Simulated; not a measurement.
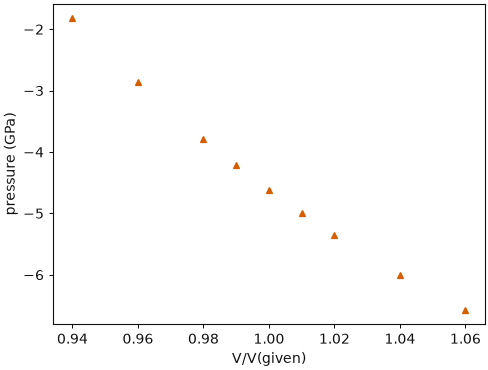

Plotted: pressure against V/V(given) for Sb, space group Pm-3m (No. 221).

Cell as given: a = 3.160 Å, b = 3.160 Å, c = 3.160 Å, α = 90.00°, β = 90.00°, γ = 90.00°; 1 atom.

Method: periodic Kohn-Sham DFT of a crystal at fixed atoms, scaled to the stated factor times the given cell; pressure positive in compression. Level: PBEsol.

- method: all-electron PAW
- relativity: scalar
- k mesh: 12×12×12
- occupations: Fermi–Dirac
- smearing width: 0.08 eV
- nucleus: Gaussian

V(given) is 31.55 Å³/atom.

The numbers behind the figure:

```
V/V(given)  pressure (GPa)
      0.94          -1.818
      0.96          -2.863
      0.98          -3.790
      0.99          -4.214
      1.00          -4.614
      1.01          -4.991
      1.02          -5.346
      1.04          -5.995
      1.06          -6.571
```

Caveats: no spin-orbit coupling on heavy atoms; the volumes run don't bracket the minimum of the energy, so any equilibrium value is extrapolated.

Time and hardware: 9 timed runs behind this took 1.9 to 3.4 s of wall time each (median 1.9 s), on one thread of Intel Xeon 6975P-C (Granite Rapids). The hosts were shared, so the times are rough. The program was a development build.
